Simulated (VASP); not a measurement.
# Energy of Ho along an even scaling of the cell

System: Ho (1 atom in the cell).
Method: Kohn-Sham DFT of a periodic cell, PBE, VASP PAW PBE potentials, recommended, spin-polarised (VASP 6.6.1).

The 7 runs differ only in the geometry, by an even scaling of the cell at fixed fractional positions. The structure derives from a Materials Project entry.

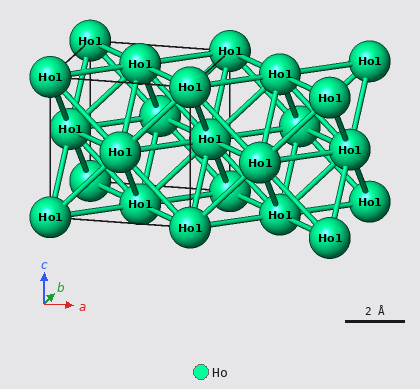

Figure 1. The structure of run 4 (ball-and-stick view of the cell 4 times as large as that of the calculation, set on its symmetry axes, repeated 2 × 1 × 1, seen slightly off an axis; atoms are numbered from 1 in the order of the input).

## INCAR of run 4
```
PREC = Accurate
ENCUT = 520
EDIFF = 1E-7
ISMEAR = -1
SIGMA = 0.05
LREAL = False
LASPH = True
NELM = 100
ALGO = Normal
ISIF = 2
LWAVE = False
LCHARG = True
ISPIN = 2
MAGMOM = 4
LORBIT = 11
LMAXMIX = 6
GGA = PE
LELF = True
LVHAR = True
NBANDS = 20
```

## KPOINTS of run 4
```
regular mesh
0
Gamma
  9 9 9
```

## POSCAR of run 4
```
Ho
1.0
    0.0000000000      2.4942453452      2.4942453452
    2.4942453452      0.0000000000      2.4942453452
    2.4942453452      2.4942453452      0.0000000000
Ho
1
Direct
    0.0000000000      0.0000000000      0.0000000000
```

Command:
```bash
cat potpaw_PBE.64/Ho/POTCAR > POTCAR
mpirun -np 1 vasp_std > vasp.out
```

Run 5 has the same physical settings and fractional positions; its lattice vectors (Å) are:
```
   0.000000    2.510764    2.510764
   2.510764    0.000000    2.510764
   2.510764    2.510764    0.000000
```

## Results, with one run withheld

```csv
run,volume per atom (Å³),"free energy per atom, from the lowest run given (meV)",pressure (GPa)
1,29.173,68.54,4.92
2,29.793,50.60,4.10
3,30.414,35.55,3.45
4,31.035,23.19,2.78
5,31.655,?,?
6,32.276,5.59,1.61
7,32.897,0.00,1.12
```

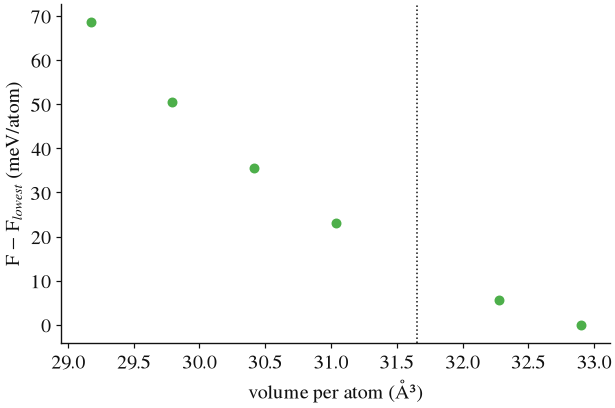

Figure 2. Free energy per atom of the runs given; the dotted line marks run 5.

Estimate the energy of run 5 from the others.

A cubic polynomial in V^(−2/3) (the Birch–Murnaghan form), fitted to the 6 runs given, misses them by at most 0.01 meV per atom. With x = V^(−2/3) − 0.10159 Å⁻², it reads F = 25.968 + 8605.2 x + 5.6913e+05 x² − 1.213e+06 x³ (meV per atom). At run 5 it gives 13.27 meV per atom, and the run itself gives 13.26. The slope of the fit gives a pressure −dF/dV of 2.26 GPa there, and the run prints 2.17 GPa. The two needn't agree exactly: the fit is approximate, and the printed stress carries an error of its own. The fit has no minimum inside this range.

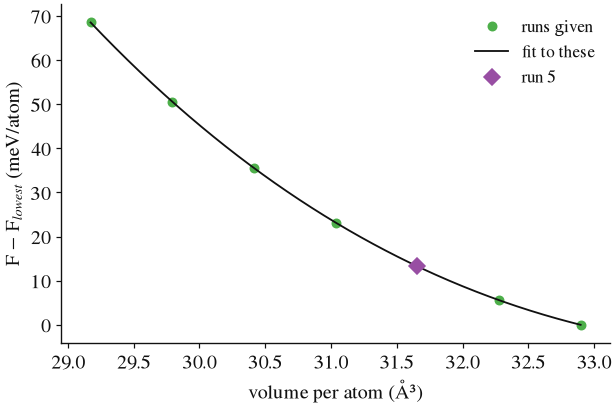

Figure 3. The fit and the withheld run.

## OSZICAR and lines of OUTCAR (run 5)
```
N       E                     dE             d eps       ncg     rms          rms(c)
DAV:   1     0.107304264715E+03    0.10730E+03   -0.73954E+03  3684   0.562E+03
DAV:   2     0.892406072492E+01   -0.98380E+02   -0.91145E+02  3456   0.413E+02
DAV:   3    -0.351944571810E+01   -0.12444E+02   -0.11927E+02  3844   0.924E+01
DAV:   4    -0.549017630620E+01   -0.19707E+01   -0.19173E+01  5516   0.254E+01
DAV:   5    -0.557840433374E+01   -0.88228E-01   -0.87988E-01  4420   0.753E+00    0.328E+01
DAV:   6    -0.134006100668E+02   -0.78222E+01   -0.27350E+01  3472   0.155E+02    0.123E+02
DAV:   7    -0.698285079968E+01    0.64178E+01   -0.68548E+00  3640   0.345E+01    0.598E+01
[...]
DAV:  20    -0.651031570697E+01    0.15178E-03   -0.67431E-04  4556   0.690E-01    0.162E+00
DAV:  21    -0.651019103880E+01    0.12467E-03   -0.54920E-04  4892   0.594E-01    0.476E-01
DAV:  22    -0.651025227172E+01   -0.61233E-04   -0.89473E-05  4952   0.168E-01    0.103E-01
DAV:  23    -0.651028401442E+01   -0.31743E-04   -0.42858E-05  4228   0.130E-01    0.178E-01
DAV:  24    -0.651027406670E+01    0.99477E-05   -0.59634E-06  5172   0.578E-02    0.131E-01
DAV:  25    -0.651027129083E+01    0.27759E-05   -0.14155E-06  4600   0.303E-02    0.796E-02
DAV:  26    -0.651026979990E+01    0.14909E-05   -0.11177E-06  4320   0.309E-02    0.140E-02
DAV:  27    -0.651026947129E+01    0.32862E-06   -0.21480E-07  3164   0.128E-02    0.115E-02
DAV:  28    -0.651026942109E+01    0.50191E-07   -0.10996E-07  3004   0.343E-03
   1 F= -.65102694E+01 E0= -.64868706E+01  d E =-.467977E-01  mag=     3.6292
[... from OUTCAR:]
  free energy    TOTEN  =        -6.51026942 eV
  energy without entropy =       -6.46347171  energy(sigma->0) =       -6.48687057
 E-fermi :   2.5377     XC(G=0): -10.0617     alpha+bet : -8.9244
  free  energy   TOTEN  =        -6.5102694211 eV
  energy  without entropy=       -6.4634717140  energy(sigma->0) =       -6.48687057
```

Wall times: PBE equation of state (6 runs), 60 s to 1.9 min each; PBE single point, 1.8 min. They ran on one MPI rank of Intel Xeon Platinum 8488C (Sapphire Rapids). Each time covers all that its run computed. The hosts were shared with other jobs, which can slow a run.
